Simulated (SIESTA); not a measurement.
# Ir: 7 runs along one coordinate

System: Ir (1 atom in the cell).
Method: Kohn-Sham DFT of a periodic cell, PBE, PseudoDojo 0.4 standard, converted to PSML, no spin polarisation (SIESTA 5.4.2).

The 7 runs differ only in the geometry, by an even scaling of the cell at fixed fractional positions. The structure derives from an entry of the Crystallography Open Database.

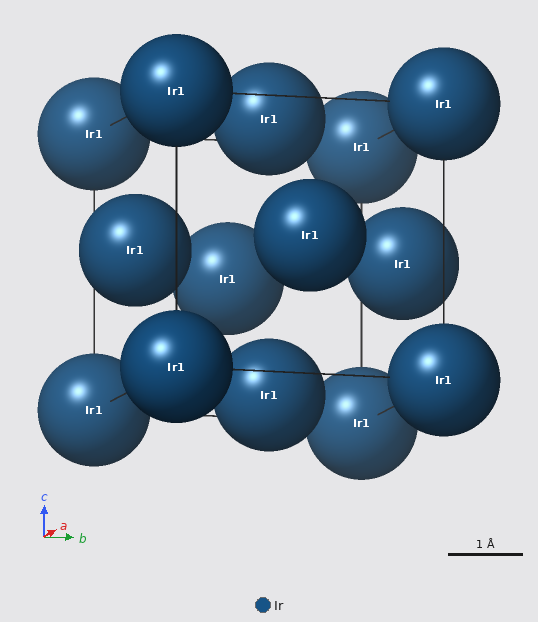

Figure 1. The structure of run 4 (spheres-only view of the cell 4 times as large as that of the calculation, set on its symmetry axes, seen at an oblique angle; atoms are numbered from 1 in the order of the input). An atom can appear more than once, as a periodic image.

### Input of run 4
```
SystemName                      Iridium
SystemLabel                     Ir
NumberOfSpecies                 1
NumberOfAtoms                   1
%block ChemicalSpeciesLabel
  1  77 Ir
%endblock ChemicalSpeciesLabel

LatticeConstant                 1.0 Ang
%block LatticeVectors
     0.0000000000     1.9156000000     1.9156000000
     1.9156000000     0.0000000000     1.9156000000
     1.9156000000     1.9156000000     0.0000000000
%endblock LatticeVectors
AtomicCoordinatesFormat         Ang
%block AtomicCoordinatesAndAtomicSpecies
     0.0000000000     0.0000000000     0.0000000000  1
%endblock AtomicCoordinatesAndAtomicSpecies

%block kgrid.MonkhorstPack
   12   0   0  0.0
    0  12   0  0.0
    0   0  12  0.0
%endblock kgrid.MonkhorstPack
XC.Functional                   GGA
XC.Authors                      PBE
PAO.BasisSize                   DZP
PAO.EnergyShift                 0.003 Ry
Mesh.Cutoff                     800 Ry
OccupationFunction              FD
ElectronicTemperature           0.05 eV
MaxSCFIterations                120
SCF.MustConverge                false
SCF.Mixer.Method                Pulay
SCF.Mixer.Weight                0.25
SCF.Mixer.History               8
SCF.DM.Tolerance                5.0e-05
SCF.H.Tolerance                 1.0e-03 eV
WriteForces                     true
Charge.Mulliken                 end
%block PAO.Basis
  Ir 5
  n=5 0 2
    2.793 0.000
  n=6 0 2
    6.789 0.000
  n=5 1 2
    3.326 0.000
  n=6 1 1
    6.789
  n=5 2 2
    5.613 0.000
%endblock PAO.Basis
```

Command:
```bash
siesta Ir.fdf > Ir.out 2>&1
```

Lattice vectors (Å) and fractional positions of run 4:
```
   0.000000    1.915600    1.915600
   1.915600    0.000000    1.915600
   1.915600    1.915600    0.000000
Ir  0.000000  0.000000  0.000000
```

Run 6 differs from it as follows:
```diff
-     0.0000000000     1.9156000000     1.9156000000
-     1.9156000000     0.0000000000     1.9156000000
-     1.9156000000     1.9156000000     0.0000000000
+     0.0000000000     1.9408081540     1.9408081540
+     1.9408081540     0.0000000000     1.9408081540
+     1.9408081540     1.9408081540     0.0000000000
```

### Results, with one run withheld

```csv
run,volume per atom (Å³),"free energy per atom, from the lowest run given (meV)",pressure (GPa)
1,13.215,169.95,45.21
2,13.496,100.77,33.82
3,13.778,51.01,23.20
4,14.059,18.16,14.28
5,14.340,0.00,6.68
6,14.621,?,?
7,14.902,1.86,−6.86
```

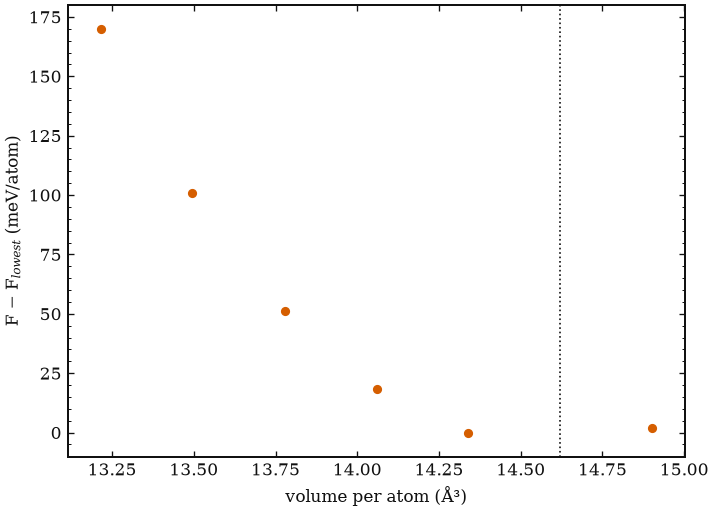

Figure 2. Free energy per atom of the runs given; the dotted line marks run 6.

Fit the runs given and predict run 6.

A cubic polynomial in V^(−2/3) (the Birch–Murnaghan form), fitted to the 6 runs given, misses them by at most 0.12 meV per atom. With x = V^(−2/3) − 0.17259 Å⁻², it reads F = 29.297 + 13452 x + 1.3567e+06 x² + 6.216e+06 x³ (meV per atom). At run 6 it gives −4.79 meV per atom, and the run itself gives −5.23. The slope of the fit gives a pressure −dF/dV of −0.64 GPa there, and the run prints −0.77 GPa. The two needn't agree exactly: the fit is approximate, and the printed stress carries an error of its own. The fit has its minimum at 14.594 Å³ per atom, where V d²F/dV² gives 345 GPa: the bulk modulus at this level, since symmetry fixes the shape and the positions.

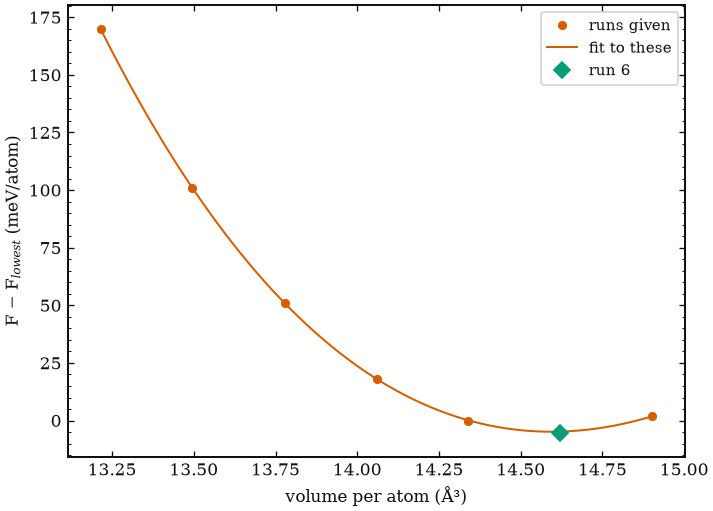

Figure 3. The fit and the withheld run.

### Some lines of the output (run 6)
```
[...]
outcell: Cell volume (Ang**3)        :     14.6210
stepf: Fermi-Dirac step function
siesta: Etot    =     -3132.183504
siesta: FreeEng =     -3132.187880
        iscf     Eharris(eV)        E_KS(eV)     FreeEng(eV)     dDmax    Ef(eV) dHmax(eV)
siesta: E_KS(eV) =            -3133.1345
siesta: E_KS - E_eggbox =     -3133.1345
siesta: Etot    =     -3133.134463
siesta: FreeEng =     -3133.139503
siesta:         Fermi =      -2.648099
siesta: Cell volume =         14.621025 Ang**3
    Orbital volume contribution        =           0.785450 eV
```

Notes: Points of doubt noted for this run: mulliken charges mean little with such far-reaching orbitals; valence orbitals made in semicore potential. Spin–orbit coupling is left out, which matters for Ir. With a small basis of atomic orbitals these values can differ much from converged plane-wave results.

Cost: 7 timed runs behind this (PBE single point) took 34 to 38 s of wall time each (median 35 s), on one thread of Arm Neoverse V1. Launch command of the longest: `siesta < Ir.fdf > Ir.out 2>&1`. The hosts were shared with other jobs, which can slow a run.
